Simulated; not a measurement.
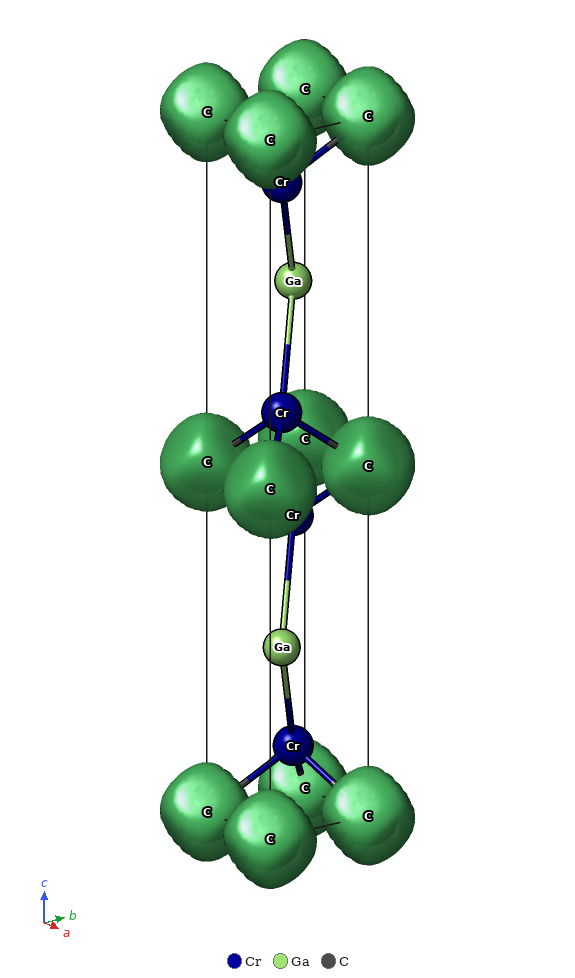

Figure 1: Cr₂GaC. Isosurface of the electron localisation function at 0.7 (green), seen slightly off an axis. Core shells and regions of very low density are left out. Sticks mark near contacts.

Space group P6₃/mmc; a structure from a database of computed crystals, not necessarily the ambient phase; computed pressure about 4 GPa in this cell; the program warned that a starting moment wasn't kept; spin-polarised, but the moments vanished.

Computed with DFT PBE, scalar-relativistic, plane waves, PAW.

Q: What do the ELF domains correspond to?

A: The surface consists of two regions wrapped around C (the valence shell of each), counted in one cell of 8 atoms. Any copies at cell faces, edges or corners count once. Along the contacts the grid gives the following. Cr–C (1.96 Å): the ELF peaks at about 0.75 in the valence shell of C, 0.6 Å from its nucleus, and is about 0.30 at the midpoint. Cr–Ga (2.62 Å): the ELF is about 0.35 at the midpoint.

Time and hardware: the PBE single point behind this (8 atoms in its input) needed 3.1 min of wall time on one thread of Intel Xeon at 2.5 GHz (Skylake/Cascade Lake), with a peak memory of 0.74 GiB. The host was shared with other jobs. The program was a development build.
